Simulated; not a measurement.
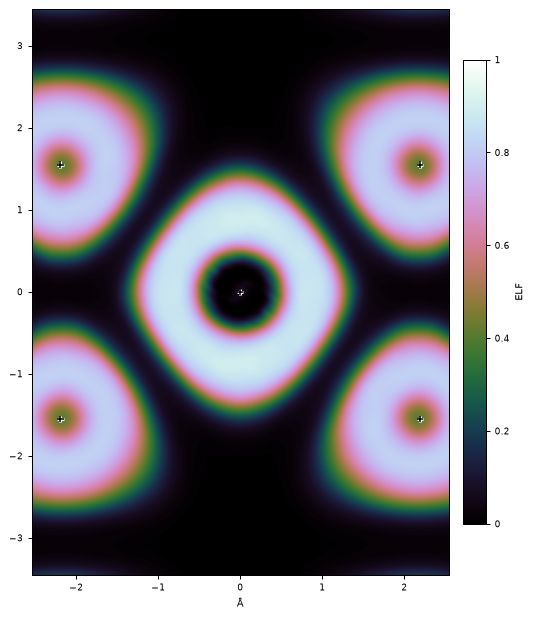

The electron localisation function on a plane through atoms (crosses mark nuclei in the plane).

Theory: DFT PBE, scalar-relativistic, plane waves, PAW.

Candidates:
A. Si7Ge, a = 5.50 Å, b = 5.50 Å, c = 5.50 Å, α = 90.00°, β = 90.00°, γ = 90.00°. Space group P-43m; a cell that goes back to a database of computed crystals (as listed there, or changed since), not necessarily the ambient phase.
B. VSi27Ge4 (cell charge +1, with a compensating background) (cell with a defect), a = 9.53 Å, b = 9.53 Å, c = 9.53 Å, α = 109.47°, β = 109.47°, γ = 109.47°. The program warned that a starting moment wasn't kept; spin-polarised, but the moments vanished.
C. BaF2, a = 4.38 Å, b = 6.20 Å, c = 4.38 Å, α = 90.00°, β = 90.00°, γ = 90.00°. Space group Imm2; changed on purpose from its base cell (all Ba atoms moved +0.037 Å, as atom 1 along Cartesian [1 -1 0]).

Question: Which candidate gave the map?

Answer: Candidate C: BaF2 on the (001) plane of the conventional cell, which holds Ba and F.

Wall-clock times: PBE single point (3 atoms), 6.7 s on one thread of Arm Neoverse V1; PBE cell relaxation (8 atoms), 19 s on 2 threads of Intel Xeon 6975P-C (Granite Rapids); PBE relaxation (32 atoms), 2.2 min on 4 threads of Arm Neoverse V1. Each time covers all that its run computed. The hosts were shared, and the program was a development build.
